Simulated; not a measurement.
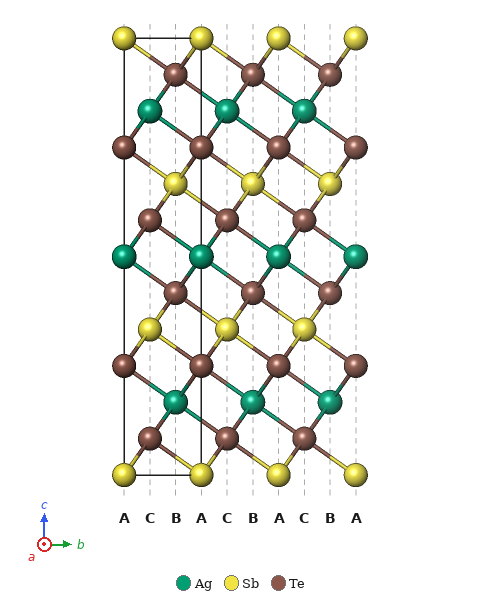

Projection along an edge of the hexagonal mesh, stacking direction c upwards. The dashed lines mark the three columns A (0, 0), B (1/3, 2/3) and C (2/3, 1/3). The sequence starts with the first layer at or above the cell's origin.

AgSbTe₂ (space group R-3m, No. 166). Coordinates: a calculation's input that goes back to an entry of the Crystallography Open Database (an earlier step may have relaxed or displaced it).

> Give the sequence of layers in one repeat, with element and column.

Sb(A) – Te(C) – Ag(B) – Te(A) – Sb(C) – Te(B) – Ag(A) – Te(C) – Sb(B) – Te(A) – Ag(C) – Te(B) (twelve layers in 21.02 Å).

> How are the Te layers alone stacked?

Te layers alone: CABCAB, the cubic close-packed type.

> Which positions between or in the Te layers do the other atoms fill?

Ag: three octahedral sites; Sb: three octahedral sites in each hexagonal cell.

Heights of the layers:

| layer | atoms (column) | height (Å) | to next (Å) |
| --- | --- | --- | --- |
| 1 | Sb(A) | 0.00 | 1.75 |
| 2 | Te(C) | 1.75 | 1.75 |
| 3 | Ag(B) | 3.50 | 1.75 |
| 4 | Te(A) | 5.25 | 1.75 |
| 5 | Sb(C) | 7.01 | 1.75 |
| 6 | Te(B) | 8.76 | 1.75 |
| 7 | Ag(A) | 10.51 | 1.75 |
| 8 | Te(C) | 12.26 | 1.75 |
| 9 | Sb(B) | 14.01 | 1.75 |
| 10 | Te(A) | 15.76 | 1.75 |
| 11 | Ag(C) | 17.51 | 1.75 |
| 12 | Te(B) | 19.26 | 1.75 |

The PBE single point behind this (4 atoms in its input) was stopped at its time limit after 45 s of wall time on one thread (processor not recorded). The program was a development build.
